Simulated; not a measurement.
## Geometry relaxation of Si15C17 (part 1 of 3)

- system: Si15C17 (defect cell, 32 atoms in the cell)
- method: DFT PBE, scalar-relativistic, plane waves, PAW, no spin polarisation

The structure derives from a Materials Project entry. It belongs to a series of runs on one base structure; here: C on a Si site (b), charge +0, atoms relaxed at the host's cell.

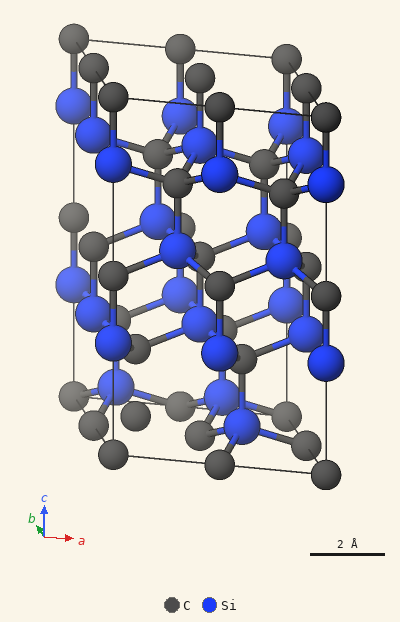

**Figure 1.** The starting structure (ball-and-stick view of the cell of the calculation, seen slightly off an axis). An atom can appear more than once, as a periodic image.

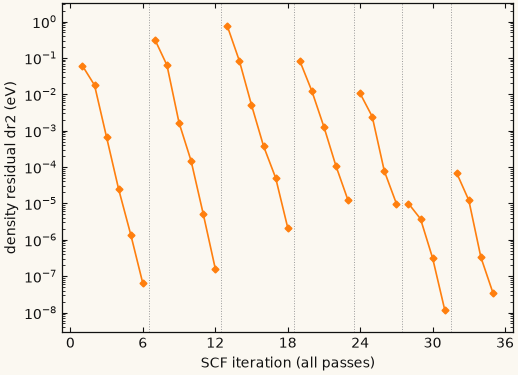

**Figure 2.** Convergence of the self-consistent field: density residual dr2 against the SCF iteration. The dotted lines part the SCF passes of the relaxation: geometry steps, rejected trials and re-solves on a re-selected basis. The 7 passes take 4 to 6 iterations each, 35 in all.

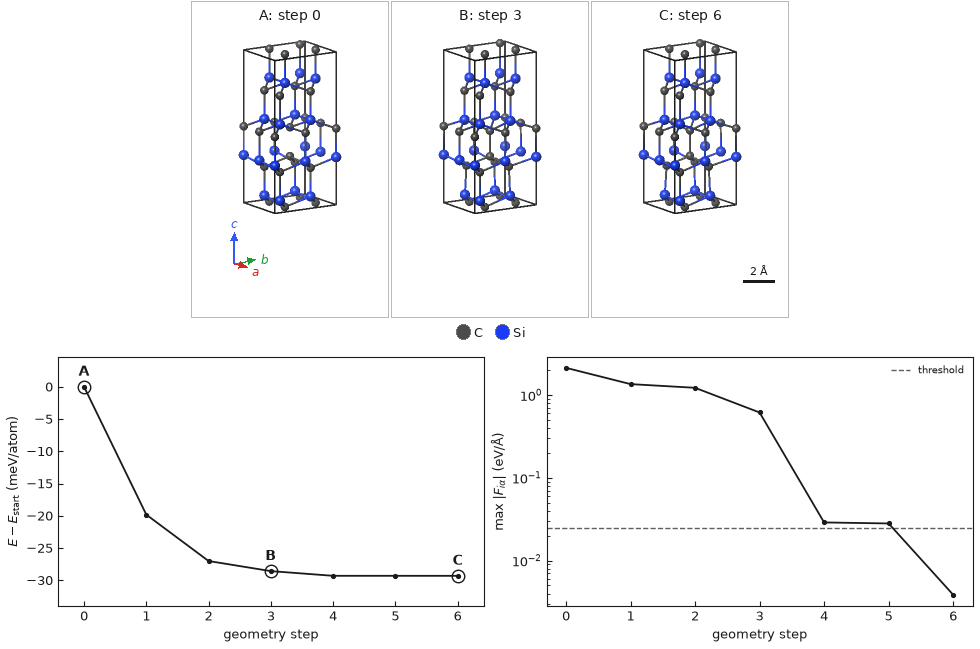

**Figure 3.** Frames of the relaxation (ball-and-stick view of the cell of the calculation (origin shifted), seen slightly off an axis) above the curves, on which the letters mark them (the first geometry is step 0 here and step 1 in the log).

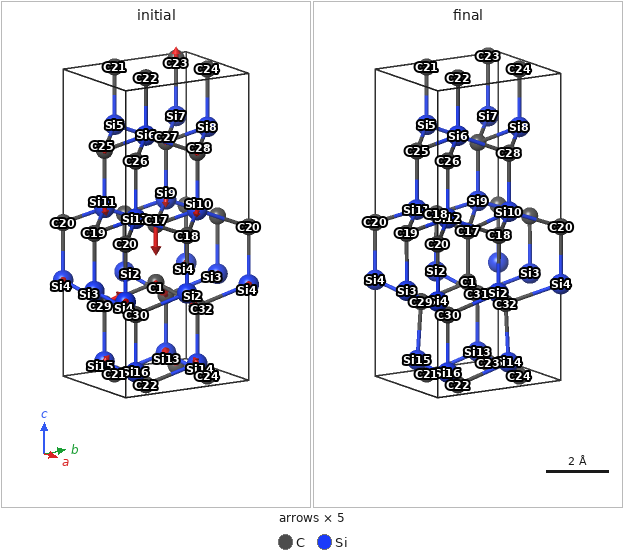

**Figure 4.** Before (left) and after (right) the relaxation, at one scale (ball-and-stick view of the cell of the calculation (origin shifted), seen slightly off an axis). The red arrows give the displacements, magnified 5 times. Over 6 geometry steps the energy falls by 29.3 meV per atom. Largest force component: 2.1 eV/Å at the start, 0.0039 eV/Å at the end. The atom that moves furthest is C17 (0.21 Å). Largest moves by element: C 0.21 Å, Si 0.06 Å. The cell doesn't change. Distances before and after: C1–C17 1.905 → 1.682 Å, C1–C29 1.896 → 1.730 Å, Si7–C23 1.905 → 1.989 Å, Si2–C31 1.896 → 1.969 Å. Among the angles that change: C31–Si2–C32 109.4° → 117.6°, Si2–C32–Si14 109.5° → 105.0°, C17–Si10–C28 109.3° → 113.8°. (Atoms are counted from 1 in the order of the input.)

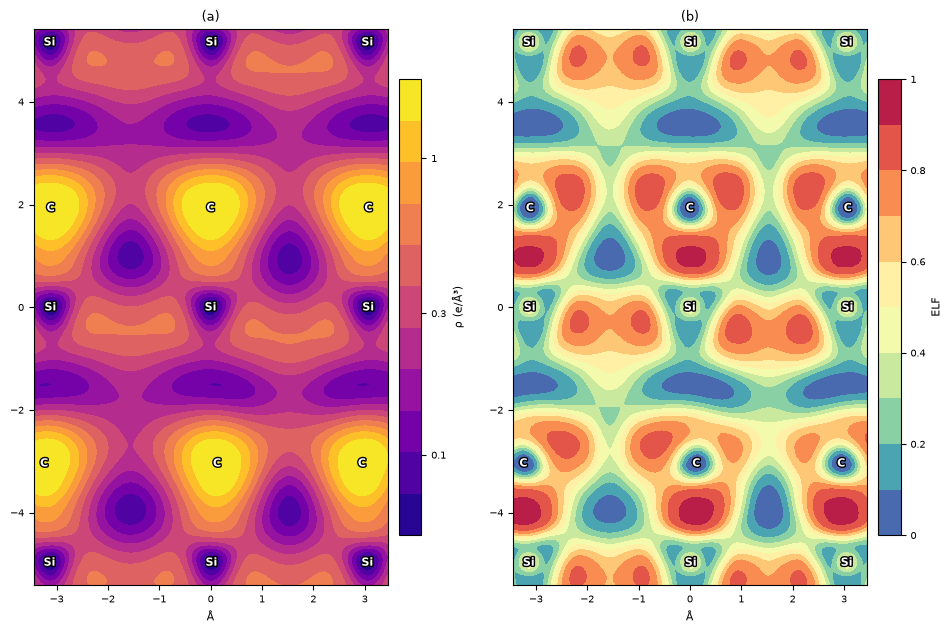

**Figure 5.** (a) valence electron density; (b) electron localisation function on the (010) plane of the calculation cell. The section cuts through Si and C sites. Away from the nuclei the density in this plane falls to 0.08 e/Å³ at its lowest. The fields are those of the smooth PAW valence density.

The input and output of the run follow.

### The input
```yaml
crystal:
  lattice:
    - [6.1882403624, -1.0e-10, 0.0]
    - [-3.0941201812, -5.3591733585, 0.0]
    - [0.0, 0.0, -10.1293391981]
  atoms:
    - { symbol: C, position: [0.1666666667, 0.3333333333, 0.0621558122] }
    - { symbol: Si, position: [0.6666666667, 0.3333333333, 0.0621558122] }
    - { symbol: Si, position: [0.1666666667, 0.8333333333, 0.0621558122] }
    - { symbol: Si, position: [0.6666666667, 0.8333333333, 0.0621558122] }
    - { symbol: Si, position: [0.8333333333, 0.1666666667, 0.5621558122] }
    - { symbol: Si, position: [0.3333333333, 0.1666666667, 0.5621558122] }
    - { symbol: Si, position: [0.8333333333, 0.6666666667, 0.5621558122] }
    - { symbol: Si, position: [0.3333333333, 0.6666666667, 0.5621558122] }
    - { symbol: Si, position: [0.0, 0.5, 0.3121004435] }
    - { symbol: Si, position: [0.5, 0.5, 0.3121004435] }
    - { symbol: Si, position: [0.0, 1.0, 0.3121004435] }
    - { symbol: Si, position: [0.5, 1.0, 0.3121004435] }
    - { symbol: Si, position: [0.0, 0.5, 0.8121004435] }
    - { symbol: Si, position: [0.5, 0.5, 0.8121004435] }
    - { symbol: Si, position: [0.0, 1.0, 0.8121004435] }
    - { symbol: Si, position: [0.5, 1.0, 0.8121004435] }
    - { symbol: C, position: [0.1666666667, 0.3333333333, 0.2501925541] }
    - { symbol: C, position: [0.6666666667, 0.3333333333, 0.2501925541] }
    - { symbol: C, position: [0.1666666667, 0.8333333333, 0.2501925541] }
    - { symbol: C, position: [0.6666666667, 0.8333333333, 0.2501925541] }
    - { symbol: C, position: [0.8333333333, 0.1666666667, 0.7501925541] }
    - { symbol: C, position: [0.3333333333, 0.1666666667, 0.7501925541] }
    - { symbol: C, position: [0.8333333333, 0.6666666667, 0.7501925541] }
    - { symbol: C, position: [0.3333333333, 0.6666666667, 0.7501925541] }
    - { symbol: C, position: [0.0, 0.0, 0.4995521901] }
    - { symbol: C, position: [0.5, 0.0, 0.4995521901] }
    - { symbol: C, position: [0.0, 0.5, 0.4995521901] }
    - { symbol: C, position: [0.5, 0.5, 0.4995521901] }
    - { symbol: C, position: [0.0, 0.0, 0.9995521901] }
    - { symbol: C, position: [0.5, 0.0, 0.9995521901] }
    - { symbol: C, position: [0.0, 0.5, 0.9995521901] }
    - { symbol: C, position: [0.5, 0.5, 0.9995521901] }
  host:
    lattice:
      - [3.0941201812, 0.0, 0.0]
      - [-1.5470600906, 2.6795866793, 0.0]
      - [0.0, 0.0, 10.1293391981]
    atoms:
      - { symbol: Si, position: [0.6666666667, 0.3333333333, 0.9378441878] }
      - { symbol: Si, position: [0.3333333333, 0.6666666667, 0.4378441878] }
      - { symbol: Si, position: [0.0, 0.0, 0.6878995565] }
      - { symbol: Si, position: [0.0, 0.0, 0.1878995565] }
      - { symbol: C, position: [0.6666666667, 0.3333333333, 0.7498074459] }
      - { symbol: C, position: [0.3333333333, 0.6666666667, 0.2498074459] }
      - { symbol: C, position: [0.0, 0.0, 0.5004478099] }
      - { symbol: C, position: [0.0, 0.0, 0.0004478099] }
basis:
  ecutwfc: 420
  xc_grid: 2
kpoints:
  mp_grid: { grid: [2, 2, 2], shift: [0.0, 0.0, 0.0] }
hamiltonian:
  xc: pbe
scf:
  occupations: { method: gaussian, width: 0.01 }
output:
  forces: true
  stress: false
  eigenvalues: true
  charged_corrections:
    defect_position: [0.16666667, 0.33333333, 0.06215581]
    epsilon: [[10.3446, 0.0, 0.0], [0.0, 10.3446, 0.0], [0.0, 0.0, 11.0257]]
  write_density: true
  write_potential: true
  elf: true
  volumetric_format: npy
relax:
  adjacent_minimum: "off"
  f_tol: 0.025
  max_steps: 45
```

Launch command:
```bash
dft run input.yaml --threads 4 --pin off --max-ram 10240MiB --backend cpu --events-out ev --progress --plain --runs-dir out
```

### The program's output
```
Engine: dft, x86_64-unknown-linux-gnu
Pseudopotentials: kind: paw
Pseudopotential: C, paw, valence charge 4, recommended cutoff 420 eV (normal), C.paw
Pseudopotential: Si, paw, valence charge 4, recommended cutoff 420 eV (normal), Si.paw
Functional definition: PBE
  parameter kappa = 0.804
  parameter beta = 0.06672455060314922
  exchange = pbe_x(kappa = kappa, mu = beta*pi^2/3)
  correlation = pbe_c(beta = beta)
Crystal: 32 atoms, lattice volume = 335.928 Å³
Basis set: ecut = 420 eV, 6603 PW (Γ), exchange–correlation on 90×90×144 points (8 copies of the dense FFT grid, shifted against one another)
Bands: 96, of which v1, the nominal top of the filled ones, is band 64 counted from 1 (63 counted from 0)
Symmetry: 6 space group operations
Space group: P3m1 (ITA 156), of the structure as read, at distance tolerance 7.0e-5 Å
k-points: 4 of 8
Non-local potential: C, projectors of the file, l = 0: 2, l = 1: 2, l = 2: 1
Non-local potential: Si, projectors of the file, l = 0: 2, l = 1: 2, l = 2: 2
PAW form: soft (Blöchl's): semilocal exchange-correlation on the pseudo side does not see the compensation charge
PAW one-centre angular grid: C, 110 points (default); XC on 64 Gauss nodes
PAW one-centre angular grid: Si, 110 points (default); XC on 64 Gauss nodes
Initial density: superposition of atomic densities (neutral atoms: chi_scale 0, normalization atom), corrected by the library's trained network
Initial wavefunctions: pseudopotential atomic-orbital guess
Functional: x = pbe(κ = 0.804, μ = 0.2195149727645171), c = pbe(β = 0.06672455060314922)
SCF iter   1: F=—  HF=-13803.810754 eV  |F-HF|=—  |Δ(HF+E_count)|=         —  Δρ=3.12e-3  dr2=6.06e-2  ethr=1.77e-3  ⟨swp⟩=6.0  Hψ=1722  notcnv=0  defer=44
preconditioner: auto → Resta (q_TF=auto, 2.323 Å⁻¹)  ε∞=4.9  [insulator: Δε(μ)=1.855 eV  Ē_g=11.668 eV  σ=0.010 eV  W_gap=1.00  n_scr=66 (ndim 8)  ℏωp=22.9 eV  f_vac=0.000  D(μ)=0.00/eV (n_scr^D=0)  ε∞_Penn≈4.9]
SCF iter   2: F=—  HF=-13803.804084 eV  |F-HF|=—  |Δ(HF+E_count)|=   6.67e-3  Δρ=1.59e-3  dr2=1.78e-2  ethr=4.73e-5  ⟨swp⟩=2.2  Hψ=572  notcnv=0  defer=98
SCF iter   3: F=—  HF=-13803.800759 eV  |F-HF|=—  |Δ(HF+E_count)|=   3.32e-3  Δρ=3.12e-4  dr2=6.57e-4  ethr=1.39e-5  ⟨swp⟩=2.2  Hψ=452  notcnv=0  defer=100
SCF iter   4: F=—  HF=-13803.800437 eV  |F-HF|=—  |Δ(HF+E_count)|=   3.21e-4  Δρ=7.35e-5  dr2=2.44e-5  ethr=5.13e-7  ⟨swp⟩=2.0  Hψ=488  notcnv=0  defer=100
iter 5 did not close the SCF: its close was put off for the readings that it lacked (scf_convergence_deferred on its scf_iter line)
SCF iter   5: F=-13803.800437 eV  HF=-13803.800437 eV  |F-HF|=6.59e-8  |Δ(HF+E_count)|=   8.36e-7  Δρ=1.92e-5  dr2=1.39e-6  ethr=1.91e-8  ⟨swp⟩=2.0  Hψ=532  notcnv=0  defer=100
SCF iter   6: F=-13803.800437 eV  HF=-13803.800437 eV  |F-HF|=2.47e-8  |Δ(HF+E_count)|=   2.92e-7  Δρ=4.52e-6  dr2=6.34e-8  ethr=1.09e-9  ⟨swp⟩=16.0  Hψ=3143  notcnv=0
SCF 1 converged in 6 iterations: F = -13803.800437 eV  dr2 = 6.34e-8
  greatest PAW one-centre occupation: 0.641 electrons in one spin orbital (limit 2), on the C atom at site 22 (counted from 0), in its partial waves of l = 0
relax step   1: F+E_penalty+E_count = -13803.80043691 eV  Δ(F+E_penalty+E_count) = +0.000e0 eV  max|allowed force component| = 2.138e0 eV/Å  Δτ_max = 0.0000 Å  (6 SCF iters, dr2 threshold 1.56e-5 eV, accepted)
Initial density: handed on by an earlier stage of this run
Initial wavefunctions: those handed on with the density
iter 1 solved again at ethr=2.51e-4 eV; its pass at ethr=3.10e-3 eV (dr2=3.21e-1 eV) is discarded
SCF iter   1: F=—  HF=-13804.517564 eV  |F-HF|=—  |Δ(HF+E_count)|=         —  Δρ=1.03e-2  dr2=3.19e-1  ethr=2.51e-4  ⟨swp⟩=2.0  Hψ=1323  notcnv=0  defer=100
preconditioner: auto → Resta (q_TF=auto, 2.323 Å⁻¹)  ε∞=4.8  [insulator: Δε(μ)=1.904 eV  Ē_g=11.694 eV  σ=0.010 eV  W_gap=1.00  n_scr=66 (ndim 8)  ℏωp=22.9 eV  f_vac=0.000  D(μ)=0.00/eV (n_scr^D=0)  ε∞_Penn≈4.8]
SCF iter   2: F=—  HF=-13804.450125 eV  |F-HF|=—  |Δ(HF+E_count)|=   6.74e-2  Δρ=4.81e-3  dr2=6.29e-2  ethr=2.50e-4  ⟨swp⟩=2.0  Hψ=409  notcnv=0  defer=100
SCF iter   3: F=—  HF=-13804.435210 eV  |F-HF|=—  |Δ(HF+E_count)|=   1.49e-2  Δρ=6.31e-4  dr2=1.65e-3  ethr=4.91e-5  ⟨swp⟩=3.0  Hψ=518  notcnv=0  defer=100
SCF iter   4: F=—  HF=-13804.435066 eV  |F-HF|=—  |Δ(HF+E_count)|=   1.44e-4  Δρ=1.48e-4  dr2=1.47e-4  ethr=1.29e-6  ⟨swp⟩=2.2  Hψ=565  notcnv=0  defer=100
iter 5 did not close the SCF: its close was put off for the readings that it lacked (scf_convergence_deferred on its scf_iter line)
SCF iter   5: F=-13804.435051 eV  HF=-13804.435053 eV  |F-HF|=1.94e-6  |Δ(HF+E_count)|=   1.24e-5  Δρ=3.31e-5  dr2=5.21e-6  ethr=1.15e-7  ⟨swp⟩=2.0  Hψ=488  notcnv=0  defer=100
SCF iter   6: F=-13804.435054 eV  HF=-13804.435053 eV  |F-HF|=4.51e-8  |Δ(HF+E_count)|=   2.25e-7  Δρ=7.51e-6  dr2=1.62e-7  ethr=4.07e-9  ⟨swp⟩=16.2  Hψ=3299  notcnv=0
SCF 2 converged in 6 iterations: F = -13804.435054 eV  dr2 = 1.62e-7
  greatest PAW one-centre occupation: 0.642 electrons in one spin orbital (limit 2), on the C atom at site 19 (counted from 0), in its partial waves of l = 0
relax step   2: F+E_penalty+E_count = -13804.43505354 eV  Δ(F+E_penalty+E_count) = -6.346e-1 eV  max|allowed force component| = 1.359e0 eV/Å  Δτ_max = 0.1129 Å  (6 SCF iters, dr2 threshold 1.00e-4 eV, accepted)
iter 1 solved again at ethr=5.94e-4 eV; its pass at ethr=3.10e-3 eV (dr2=7.61e-1 eV) is discarded
SCF iter   1: F=—  HF=-13804.841006 eV  |F-HF|=—  |Δ(HF+E_count)|=         —  Δρ=1.38e-2  dr2=7.48e-1  ethr=5.94e-4  ⟨swp⟩=1.2  Hψ=1397  notcnv=0  defer=97
preconditioner: auto → Resta (q_TF=auto, 2.323 Å⁻¹)  ε∞=4.8  [insulator: Δε(μ)=2.009 eV  Ē_g=11.707 eV  σ=0.010 eV  W_gap=1.00  n_scr=66 (ndim 8)  ℏωp=22.9 eV  f_vac=0.000  D(μ)=0.00/eV (n_scr^D=0)  ε∞_Penn≈4.8]
SCF iter   2: F=—  HF=-13804.681565 eV  |F-HF|=—  |Δ(HF+E_count)|=   1.59e-1  Δρ=5.95e-3  dr2=8.23e-2  ethr=5.84e-4  ⟨swp⟩=2.5  Hψ=499  notcnv=0  defer=97
SCF iter   3: F=—  HF=-13804.665046 eV  |F-HF|=—  |Δ(HF+E_count)|=   1.65e-2  Δρ=1.56e-3  dr2=5.10e-3  ethr=6.43e-5  ⟨swp⟩=2.2  Hψ=632  notcnv=0  defer=97
SCF iter   4: F=—  HF=-13804.664929 eV  |F-HF|=—  |Δ(HF+E_count)|=   1.16e-4  Δρ=3.57e-4  dr2=3.76e-4  ethr=3.98e-6  ⟨swp⟩=2.0  Hψ=536  notcnv=0  defer=97
SCF iter   5: F=—  HF=-13804.664945 eV  |F-HF|=—  |Δ(HF+E_count)|=   1.61e-5  Δρ=1.19e-4  dr2=5.06e-5  ethr=7.81e-8  ⟨swp⟩=17.8  Hψ=3703  notcnv=0
SCF iter   6: F=-13804.664952 eV  HF=-13804.664951 eV  |F-HF|=5.38e-7  |Δ(HF+E_count)|=   6.16e-6  Δρ=2.58e-5  dr2=2.16e-6  ethr=3.96e-8  ⟨swp⟩=12.8  Hψ=3455  notcnv=0
SCF 3 converged in 6 iterations: F = -13804.664952 eV  dr2 = 2.16e-6
  greatest PAW one-centre occupation: 0.644 electrons in one spin orbital (limit 2), on the C atom at site 29 (counted from 0), in its partial waves of l = 0
relax step   3: F+E_penalty+E_count = -13804.66495198 eV  Δ(F+E_penalty+E_count) = -2.299e-1 eV  max|allowed force component| = 1.226e0 eV/Å  Δτ_max = 0.1253 Å  (6 SCF iters, dr2 threshold 1.00e-4 eV, accepted)
```

Time and hardware: the PBE relaxation behind this (32 atoms in its input) needed 7 s (wall time) on 4 threads of AMD EPYC 9R45 (Zen 5), with a peak memory of 1 GiB. The machine was shared, so the time is rough. The program was a development build.
